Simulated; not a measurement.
# CdGeAs2: what the fields show

```xyz
16
Lattice="6.0483 0.0000 0.0000 0.0000 6.0483 0.0000 0.0000 0.0000 11.4840" Properties=species:S:1:pos:R:3 pbc="T T T"
Cd    3.0242    0.0000    2.8710
Cd    0.0000    3.0242    8.6130
Cd    0.0000    0.0000    5.7420
Cd    3.0242    3.0242    0.0000
Ge    0.0000    0.0000    0.0000
Ge    3.0242    3.0242    5.7420
Ge    0.0000    3.0242    2.8710
Ge    3.0242    0.0000    8.6130
As    1.3504    4.5363    1.4355
As    4.3745    1.5121    7.1775
As    1.5121    1.6738    4.3065
As    4.5363    4.6980   10.0485
As    4.6980    1.5121    1.4355
As    1.6738    4.5363    7.1775
As    1.5121    1.3504   10.0485
As    4.5363    4.3745    4.3065
```

Space group I-42d; a cell that goes back to a database of computed crystals (as listed there, or changed since), not necessarily the ambient phase.

The calculation used DFT PBE, scalar-relativistic, plane waves, PAW.

The density is the valence pseudo-density of a PAW calculation; it isn't the true density close to the nuclei.

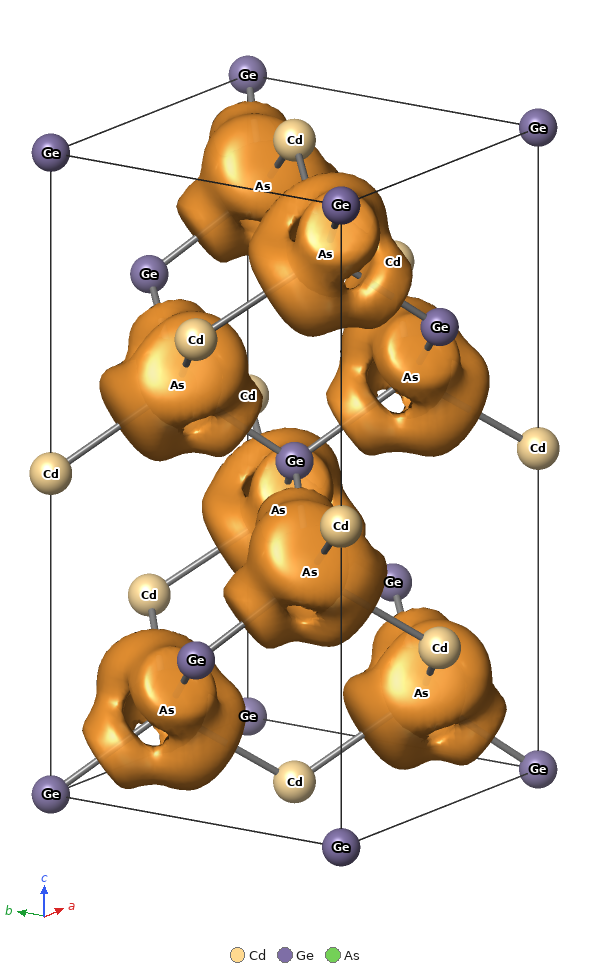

Figure 1. Isosurface of the ELF at 0.6 (orange), seen at an oblique angle. Only the valence region is drawn (cores and ρ < 0.01 e/Å³ removed). Sticks mark near contacts.

### Describe the localisation domains.

The ELF exceeds this value in eight regions on As in which the atom's valence shell and bonds are merged, counted in one cell of 16 atoms. Any copies at cell faces, edges or corners count once.


Ge–As (2.48 Å): the ELF peaks at about 0.75 between the atoms: a covalent bond. Cd–As (2.67 Å): the ELF is about 0.40 at the midpoint and 0.15 at its lowest between the atoms.

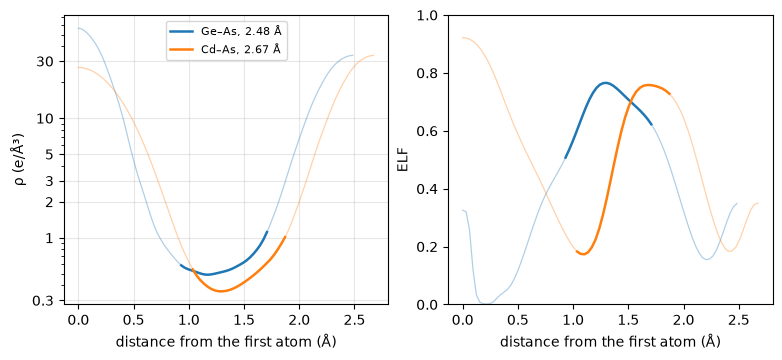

Figure 2. Valence charge density (pseudo) and electron localisation function along straight lines between neighbouring atoms. Thin, pale parts lie inside the atomic spheres.

### What can be read from the curves?

Ge–As (2.48 Å): the density is about 0.5 e/Å³ at the midpoint; the ELF peaks at about 0.75 between the atoms, as expected for a shared electron pair.
Cd–As (2.67 Å): ρ is about 0.36 e/Å³ halfway; the ELF is about 0.40 at the midpoint and 0.15 at its lowest between the atoms.

Timing: a run of the PBE cell relaxation behind this (8 atoms in its input) took 5.4 min of wall time on 2 threads of Arm Neoverse V1, with a peak memory of 0.99 GiB. Command: `dft run input.yaml --threads 2 --pin off --max-ram 5120MiB --backend cpu --events-out ev --progress --plain --runs-dir out`. The host was shared, so the time is rough. The program was a development build.
